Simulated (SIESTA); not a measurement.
## Energy of VO2 along an even scaling of the cell

System: VO2 (P4₂/mnm, 6 atoms in the cell).
Method: Kohn-Sham DFT of a periodic cell, PBE, PseudoDojo 0.4 standard, converted to PSML, spin-polarised (SIESTA 5.4.2).

The 7 runs differ only in the geometry, by an even scaling of the cell at fixed fractional positions. The structure derives from a Materials Project entry.

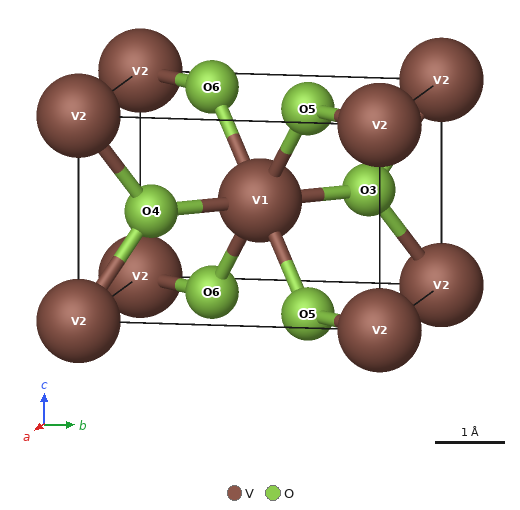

Figure 1. The structure of run 4 (ball-and-stick view of the cell of the calculation, seen slightly off an axis; atoms are numbered from 1 in the order of the input).

## Input of run 4
```
SystemName                      VO2
SystemLabel                     VO2
NumberOfSpecies                 2
NumberOfAtoms                   6
%block ChemicalSpeciesLabel
  1  23 V
  2   8 O
%endblock ChemicalSpeciesLabel

LatticeConstant                 1.0 Ang
%block LatticeVectors
     4.5072020454     0.0000000000     0.0000000000
     0.0000000000     4.5072020454     0.0000000000
     0.0000000000     0.0000000000     3.0444500000
%endblock LatticeVectors
AtomicCoordinatesFormat         Fractional
%block AtomicCoordinatesAndAtomicSpecies
     0.5000000000     0.5000000000     0.5000000000  1  V
     0.0000000000     0.0000000000     0.0000000000  1  V
     0.2003580000     0.7996420000     0.5000000000  2  O
     0.7996420000     0.2003580000     0.5000000000  2  O
     0.7003580000     0.7003580000     0.0000000000  2  O
     0.2996420000     0.2996420000     0.0000000000  2  O
%endblock AtomicCoordinatesAndAtomicSpecies

%block kgrid.MonkhorstPack
    4   0   0  0.0
    0   4   0  0.0
    0   0   6  0.0
%endblock kgrid.MonkhorstPack
XC.Functional                   GGA
XC.Authors                      PBE
PAO.BasisSize                   SZ
PAO.EnergyShift                 0.002 Ry
Mesh.Cutoff                     800 Ry
Spin                            polarized
%block DM.InitSpin
    1   2.000
    2   2.000
    3   0.000
    4   0.000
    5   0.000
    6   0.000
%endblock DM.InitSpin
OccupationFunction              FD
ElectronicTemperature           0.05 eV
MaxSCFIterations                200
SCF.MustConverge                false
SCF.Mixer.Method                Pulay
SCF.Mixer.Weight                0.1
SCF.Mixer.History               10
SCF.DM.Tolerance                5.0e-05
SCF.H.Tolerance                 1.0e-03 eV
WriteForces                     true
Charge.Mulliken                 end
```

Command:
```bash
siesta VO2.fdf > VO2.out 2>&1
```

Run 2 differs from it as follows:
```diff
-     4.5072020454     0.0000000000     0.0000000000
-     0.0000000000     4.5072020454     0.0000000000
-     0.0000000000     0.0000000000     3.0444500000
+     4.4462864423     0.0000000000     0.0000000000
+     0.0000000000     4.4462864423     0.0000000000
+     0.0000000000     0.0000000000     3.0033037399
```

## Results, with one run withheld

```tsv
run	volume per atom (Å³)	free energy per atom, from the lowest run given (meV)	pressure (GPa)
1	9.689	0.00	5.29
2	9.896	?	?
3	10.102	0.65	−5.37
4	10.308	10.48	−9.83
5	10.514	25.72	−13.80
6	10.720	45.79	−17.32
7	10.926	70.13	−20.43
```

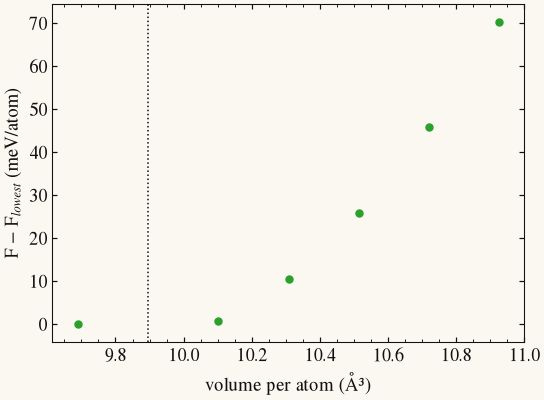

Figure 2. Free energy per atom of the runs given; the dotted line marks run 2.

Estimate the energy of run 2 from the others.

A cubic polynomial in V^(−2/3) (the Birch–Murnaghan form), fitted to the 6 runs given, misses them by under 0.01 meV per atom. With x = V^(−2/3) − 0.21038 Å⁻², it reads F = 14.06 − 5046.2 x + 3.67e+05 x² + 5.1353e+05 x³ (meV per atom). At run 2 it gives −3.11 meV per atom, and the run itself gives −3.10. The slope of the fit gives a pressure −dF/dV of −0.37 GPa there, and the run prints −0.37 GPa. The fit has its minimum at 9.882 Å³ per atom, where V d²F/dV² gives 257 GPa. Cell shape and fractional positions are held, so this is the stiffness under even scaling; the relaxed bulk modulus wasn't computed.

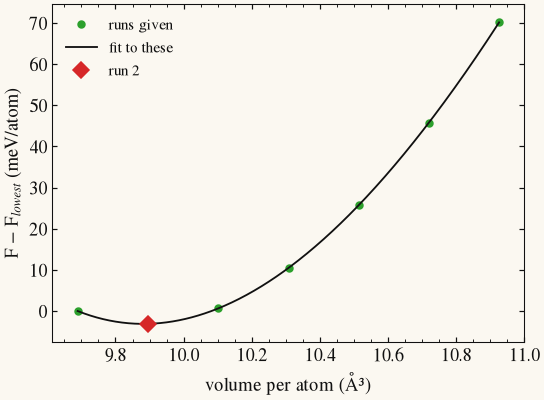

Figure 3. The fit and the withheld run.

## Some lines of the output (run 2)
```
[...]
outcell: Cell volume (Ang**3)        :     59.3737
stepf: Fermi-Dirac step function
siesta: Etot    =     -5791.002412
siesta: FreeEng =     -5791.035170
        iscf     Eharris(eV)        E_KS(eV)     FreeEng(eV)     dDmax    Ef(eV) dHmax(eV)
siesta: E_KS(eV) =            -5816.8526
siesta: E_KS - E_eggbox =     -5816.8526
siesta: Etot    =     -5816.852648
siesta: FreeEng =     -5816.890514
siesta:         Fermi =      -6.165452
siesta: Cell volume =         59.373703 Ang**3
    Orbital volume contribution        =           2.213412 eV
```

Notes: Points of doubt noted for this run: basis without polarisation orbitals; mulliken charges of long orbitals. With a small basis of atomic orbitals these values can differ much from converged plane-wave results.

Cost: 7 timed runs behind this (PBE single point; inputs of 6 atoms) needed 95 s to 2.5 min of wall time each (median 1.9 min), on one thread of Arm Neoverse V1. The hosts were shared with other jobs.
